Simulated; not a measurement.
# Two runs on Zr3N2

System: Zr3N2 (R-3c, 10 atoms in the cell).
Method of run A: DFT PBEsol, scalar-relativistic, plane waves, PAW, no spin polarisation.

The structure derives from a Materials Project entry. Text and figures count atoms from 1; the logs count them from 0 in places.

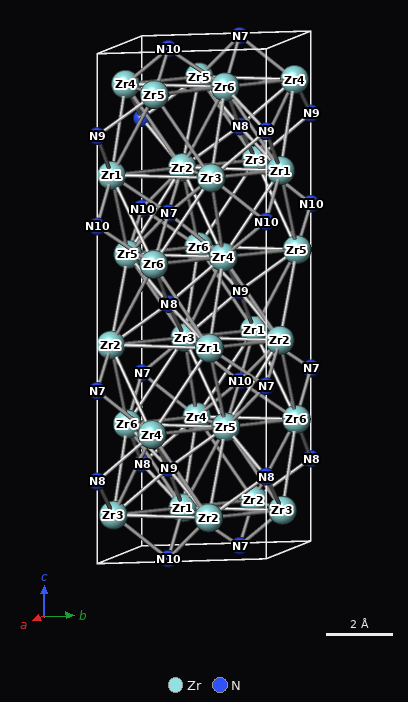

Fig. 1: The structure as given in the input (ball-and-stick view of the cell 3 times as large as that of the calculation, set on its symmetry axes, seen slightly off an axis; atoms are numbered from 1 in the order of the input). An atom can appear more than once, as a periodic image. Near neighbours in the periodic cell (some may lie outside the picture): Zr has 4 N at 2.17 to 2.21 Å and 12 Zr at 2.99 to 3.16 Å; N has 6 Zr at 2.17 to 2.21 Å.

**The input, run A**
```yaml
crystal:
  lattice:
    - [2.6594957748, 1.5354606015, 5.1936707943]
    - [-2.6594957748, 1.5354606015, 5.1936707943]
    - [0.0, -3.070921203, 5.1936707943]
  atoms:
    - { symbol: Zr, position: [0.4249855957, 0.0750144043, 0.75] }
    - { symbol: Zr, position: [0.0750144043, 0.75, 0.4249855957] }
    - { symbol: Zr, position: [0.75, 0.4249855957, 0.0750144043] }
    - { symbol: Zr, position: [0.25, 0.5750144043, 0.9249855957] }
    - { symbol: Zr, position: [0.9249855957, 0.25, 0.5750144043] }
    - { symbol: Zr, position: [0.5750144043, 0.9249855957, 0.25] }
    - { symbol: "N", position: [0.3386685654, 0.3386685654, 0.3386685654] }
    - { symbol: "N", position: [0.1613314346, 0.1613314346, 0.1613314346] }
    - { symbol: "N", position: [0.8386685654, 0.8386685654, 0.8386685654] }
    - { symbol: "N", position: [0.6613314346, 0.6613314346, 0.6613314346] }
basis:
  ecutwfc: 420
kpoints:
  mp_grid: { grid: [12, 12, 12] }
hamiltonian:
  xc: pbesol
scf:
  occupations: { method: gaussian, width: 0.15 }
output:
  forces: true
  stress: true
  eigenvalues: true
```

Command:
```bash
dft run input.yaml --threads 2 --pin off --max-ram 5120MiB --backend cpu --events-out ev --progress --plain --runs-dir out
```

Hardware: 2 threads of Arm Neoverse V2, 24 GiB of memory available, shared host.

**Output, shortened to warnings, some set-up lines, iterations and results (run A)**
```
Basis set: ecut = 420 eV, 2447 PW (Γ), exchange–correlation on 90×90×90 points (8 copies of the dense FFT grid, shifted against one another)
Symmetry: 12 space group operations
k-points: 189 of 1728
Initial density: superposition of atomic densities (neutral atoms: chi_scale 0, normalization atom), corrected by the library's trained network
[...]
SCF iter   1: F=—  HF=-26300.315431 eV  |F-HF|=—  |Δ(HF+E_count)|=         —  Δρ=6.55e-3  dr2=3.00e-2  ethr=1.77e-3  ⟨swp⟩=5.2  Hψ=41152  notcnv=0
SCF iter   2: F=—  HF=-26300.308550 eV  |F-HF|=—  |Δ(HF+E_count)|=   6.88e-3  Δρ=3.15e-3  dr2=6.94e-3  ethr=3.26e-5  ⟨swp⟩=2.0  Hψ=16376  notcnv=0
SCF iter   3: F=—  HF=-26300.307389 eV  |F-HF|=—  |Δ(HF+E_count)|=   1.16e-3  Δρ=1.17e-3  dr2=1.09e-3  ethr=7.54e-6  ⟨swp⟩=2.7  Hψ=18602  notcnv=0
SCF iter   4: F=—  HF=-26300.307206 eV  |F-HF|=—  |Δ(HF+E_count)|=   1.83e-4  Δρ=1.76e-4  dr2=3.40e-5  ethr=1.19e-6  ⟨swp⟩=2.0  Hψ=13397  notcnv=0
SCF iter   5: F=—  HF=-26300.307154 eV  |F-HF|=—  |Δ(HF+E_count)|=   5.19e-5  Δρ=3.00e-5  dr2=1.36e-6  ethr=3.70e-8  ⟨swp⟩=2.9  Hψ=17370  notcnv=0
SCF iter   6: F=-26300.307154 eV  HF=-26300.307154 eV  |F-HF|=3.46e-8  |Δ(HF+E_count)|=   3.05e-7  Δρ=6.38e-6  dr2=6.52e-8  ethr=1.09e-10  ⟨swp⟩=8.4  Hψ=45569  notcnv=0
SCF 1 converged in 6 iterations: F = -26300.307154 eV  dr2 = 6.52e-8
SCF converged after 6 iterations
Free energy (F): -26300.307154 eV
Harris-Foulkes:  -26300.307154 eV  (|F-HF|=3.46e-8)
Internal energy: -26300.263421 eV  (E = F + TS)
E sigma→0 (E₀):  -26300.285287 eV
Entropy (-TS):   -0.043733 eV (-4.373 meV/atom)
Fermi energy:    17.846434 eV
--- Per-component energies (eV) ---
  E_band       = -127.540905
  E_kinetic    = 2579.276802
  E_local      = -3609.743238  (includes V_loc(G=0)·N_el)
  E_nonlocal   = 666.262375
  E_hartree    = 1139.848957
  E_xc         = -1224.205243
  E_vxc        = -1477.171681  (∫ρ·V_xc dr)
  E_paw        = -17890.776539  (= ΣΔE_a)
  E_vpaw       = -565.867912  (= ΣTr[D̂ρ^β])
  E_aug_tail   = 0.000525  (compensation charges beyond the density's cutoff)
  E_ewald      = -7962.033778
  E_core_change = 1.106718  (= ΣΔE_core)
  E_smearing   = -0.043733  (= −TS)
  E_closure    = 0.000000  (closes the sum)
  Σ components = -26300.307154   (vs F -26300.307154, Δ=0.00e0)
--- Forces (eV/Å), atoms counted from 1 ---
  atom   1  Zr    -0.35174680     0.00000000     0.00000000
  atom   2  Zr     0.17587340     0.30462166    -0.00000000
  atom   3  Zr     0.17587340    -0.30462166     0.00000000
  atom   4  Zr    -0.17587340     0.30462166    -0.00000000
  atom   5  Zr    -0.17587340    -0.30462166     0.00000000
  atom   6  Zr     0.35174680    -0.00000000     0.00000000
  atom   7  N      0.00000000     0.00000000    -0.28438201
  atom   8  N      0.00000000     0.00000000     0.28438201
  atom   9  N     -0.00000000     0.00000000    -0.28438201
  atom  10  N     -0.00000000    -0.00000000     0.28438201
  max |Σ_I F_I| component: 5.55e-17 eV/Å
--- Stress (GPa, compression-positive) ---
       31.990680       0.000000       0.000000
       -0.000000      31.990680      -0.000000
       -0.000000      -0.000000      17.614529
  P = ⅓ Tr σ = 27.1986 GPa (271.986 kbar)
```

For run B the input was changed thus:
```diff
-    - [2.6594957748, 1.5354606015, 5.1936707943]
-    - [-2.6594957748, 1.5354606015, 5.1936707943]
-    - [0.0, -3.070921203, 5.1936707943]
+    - [2.9394426984, 1.6970880332, 4.9339872546]
+    - [-2.9394426984, 1.6970880332, 4.9339872546]
+    - [0.0, -3.3941760664, 4.9339872546]
```

Predict how the results change.

With the same functional and potentials, run B lies 30.0 meV per atom lower. The pressure goes from 27.20 to −8.81 GPa. The largest force goes from 0.352 to 0.496 eV/Å. The volume per atom goes from 12.73 to 14.77 Å³. The SCF takes 7 iterations against 6. The plane waves at Γ go from 2447 to 2837.

**Output, shortened to warnings, some set-up lines, iterations and results (run B)**
```
Basis set: ecut = 420 eV, 2837 PW (Γ), exchange–correlation on 90×90×90 points (8 copies of the dense FFT grid, shifted against one another)
Symmetry: 12 space group operations
k-points: 189 of 1728
Initial density: superposition of atomic densities (neutral atoms: chi_scale 0, normalization atom), corrected by the library's trained network
[...]
SCF iter   1: F=—  HF=-26300.623787 eV  |F-HF|=—  |Δ(HF+E_count)|=         —  Δρ=7.12e-3  dr2=6.16e-2  ethr=1.77e-3  ⟨swp⟩=5.2  Hψ=40693  notcnv=0
SCF iter   2: F=—  HF=-26300.611093 eV  |F-HF|=—  |Δ(HF+E_count)|=   1.27e-2  Δρ=3.53e-3  dr2=1.59e-2  ethr=6.69e-5  ⟨swp⟩=2.0  Hψ=14424  notcnv=0
SCF iter   3: F=—  HF=-26300.607880 eV  |F-HF|=—  |Δ(HF+E_count)|=   3.21e-3  Δρ=1.59e-3  dr2=4.52e-3  ethr=1.73e-5  ⟨swp⟩=2.5  Hψ=14135  notcnv=0
SCF iter   4: F=—  HF=-26300.606763 eV  |F-HF|=—  |Δ(HF+E_count)|=   1.12e-3  Δρ=3.36e-4  dr2=2.04e-4  ethr=4.91e-6  ⟨swp⟩=2.0  Hψ=14043  notcnv=0
SCF iter   5: F=—  HF=-26300.606701 eV  |F-HF|=—  |Δ(HF+E_count)|=   6.15e-5  Δρ=6.18e-5  dr2=8.97e-6  ethr=2.22e-7  ⟨swp⟩=2.6  Hψ=16812  notcnv=0
SCF iter   6: F=—  HF=-26300.606860 eV  |F-HF|=—  |Δ(HF+E_count)|=   1.59e-4  Δρ=1.65e-5  dr2=4.30e-7  ethr=9.75e-9  ⟨swp⟩=2.0  Hψ=13502  notcnv=0
SCF iter   7: F=-26300.606860 eV  HF=-26300.606860 eV  |F-HF|=1.66e-8  |Δ(HF+E_count)|=   5.83e-8  Δρ=3.87e-6  dr2=3.03e-8  ethr=1.09e-10  ⟨swp⟩=9.9  Hψ=40613  notcnv=0
SCF 1 converged in 7 iterations: F = -26300.606860 eV  dr2 = 3.03e-8
SCF converged after 7 iterations
Free energy (F): -26300.606860 eV
Harris-Foulkes:  -26300.606860 eV  (|F-HF|=1.66e-8)
Internal energy: -26300.564745 eV  (E = F + TS)
E sigma→0 (E₀):  -26300.585803 eV
Entropy (-TS):   -0.042115 eV (-4.211 meV/atom)
Fermi energy:    15.071649 eV
--- Per-component energies (eV) ---
  E_band       = -381.818911
  E_kinetic    = 2521.757533
  E_local      = -4084.759964  (includes V_loc(G=0)·N_el)
  E_nonlocal   = 663.417727
  E_hartree    = 1266.177218
  E_xc         = -1206.416843
  E_vxc        = -1453.588835  (∫ρ·V_xc dr)
  E_paw        = -17886.498053  (= ΣΔE_a)
  E_vpaw       = -561.003861  (= ΣTr[D̂ρ^β])
  E_aug_tail   = 0.000477  (compensation charges beyond the density's cutoff)
  E_ewald      = -7575.349558
  E_core_change = 1.106718  (= ΣΔE_core)
  E_smearing   = -0.042115  (= −TS)
  E_closure    = -0.000000  (closes the sum)
  Σ components = -26300.606860   (vs F -26300.606860, Δ=0.00e0)
--- Forces (eV/Å), atoms counted from 1 ---
  atom   1  Zr     0.08525487     0.00000000     0.00000000
  atom   2  Zr    -0.04262743    -0.07383288    -0.00000000
  atom   3  Zr    -0.04262743     0.07383288     0.00000000
  atom   4  Zr     0.04262743    -0.07383288    -0.00000000
  atom   5  Zr     0.04262743     0.07383288     0.00000000
  atom   6  Zr    -0.08525487    -0.00000000     0.00000000
  atom   7  N      0.00000000    -0.00000000     0.49555080
  atom   8  N      0.00000000     0.00000000    -0.49555080
  atom   9  N     -0.00000000     0.00000000     0.49555080
  atom  10  N     -0.00000000     0.00000000    -0.49555080
  max |Σ_I F_I| component: 1.84e-17 eV/Å
--- Stress (GPa, compression-positive) ---
      -17.243360       0.000000       0.000000
       -0.000000     -17.243360      -0.000000
        0.000000      -0.000000       8.061776
  P = ⅓ Tr σ = -8.8083 GPa (-88.083 kbar)
```

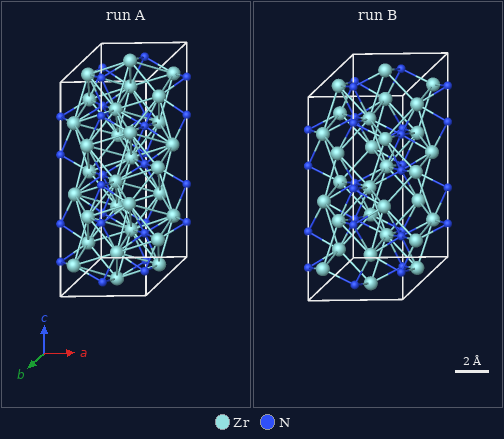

Fig. 2: The two input geometries at one scale (ball-and-stick view of the cell 3 times as large as that of the calculation, set on its symmetry axes, seen at an oblique angle). No atom moves by more than 0.005 Å relative to the cell. The drawn cell changes as follows: a = b 5.319 → 5.879 Å (+10.5 %), c 15.581 → 14.802 Å (−5.0 %); the volume changes by +16.1 %. Among the contacts that change: Zr–Zr 3.110 → 3.437 Å, Zr–Zr 2.994 → 3.309 Å, N–Zr 2.168 → 2.296 Å, N–Zr 2.213 → 2.318 Å.

**The two runs side by side**

| quantity | run A | run B |
| --- | --- | --- |
| outcome | converged | converged |
| free energy per atom (eV) | −2630.0307 | −2630.0607 |
| energy per atom, smearing taken to zero (eV) | −2630.0285 | −2630.0586 |
| gap on the mesh (eV) | 0.00 | 0.00 |
| pressure (GPa) | 27.20 | −8.81 |
| volume per atom (Å³) | 12.73 | 14.77 |
| largest force (eV/Å) | 0.352 | 0.496 |
| SCF iterations | 6 | 7 |
| irreducible k-points | 189 | 189 |
| plane waves at Γ | 2447 | 2837 |
| wall time (shared host) | 29 s | 34 s |

For run A: The cell is under a pressure of 27 GPa at this level, so it is not at its volume of zero pressure.
